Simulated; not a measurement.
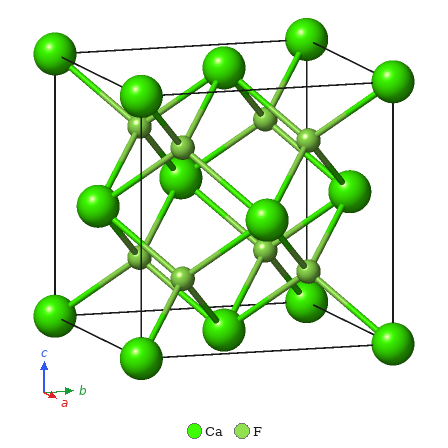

System: CaF₂, space group Fm-3m (No. 225). The picture shows the conventional cell.

Structure:
```cif
data_structure
_symmetry_space_group_name_H-M 'P 1'
_symmetry_Int_Tables_number 1
_cell_length_a 3.8626
_cell_length_b 3.8626
_cell_length_c 3.8626
_cell_angle_alpha 60.000
_cell_angle_beta 60.000
_cell_angle_gamma 60.000
_cell_volume 40.75
loop_
_atom_site_label
_atom_site_type_symbol
_atom_site_fract_x
_atom_site_fract_y
_atom_site_fract_z
_atom_site_occupancy
Ca1 Ca 0.00000 0.00000 0.00000 1
F1 F 0.25000 0.25000 0.25000 1
F2 F 0.75000 0.75000 0.75000 1
```

Calculation: periodic Kohn-Sham DFT of a crystal at fixed atoms, scaled to the stated factor times the given cell; pressure positive in compression. Level: PBE.

method frozen-core PAW; relativity scalar; k mesh 8×8×8; occupations Fermi–Dirac; smearing width 0.02 eV; wave cutoff 420 eV; PAW set soft_2.

V(given) is 13.58 Å³/atom.

Describe the result: the pressure against V/V(given). The V/V(given) takes the values 0.98, 1.00, 1.01, 1.04.

The pressure falls from 4.020 GPa at V/V(given) 0.98 to −0.959 GPa at 1.04, and changes sign near 1.03.

| V/V(given) | pressure (GPa) |
| --- | --- |
| 0.98 | 4.020 |
| 1.00 | 2.181 |
| 1.01 | 1.333 |
| 1.04 | −0.959 |

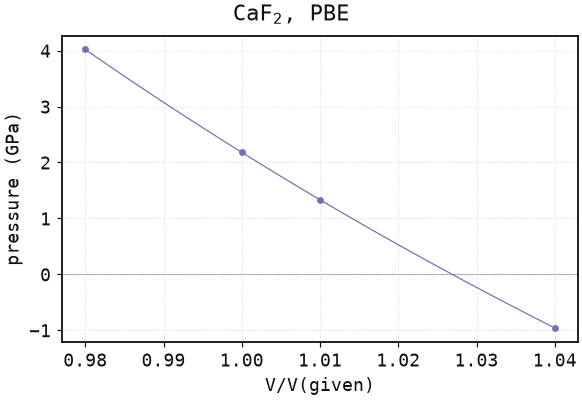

Run times: 4 timed runs behind this (inputs of 3 atoms) took 1.6 to 11 s of wall time each, on one thread of Arm Neoverse V2 or Intel Xeon Platinum 8488C (Sapphire Rapids). Launch command: `dft run input.yaml --threads 1 --pin off --max-ram 4096MiB --backend cpu --events-out ev --progress --plain --runs-dir out`. The hosts were shared, and the program was a development build.
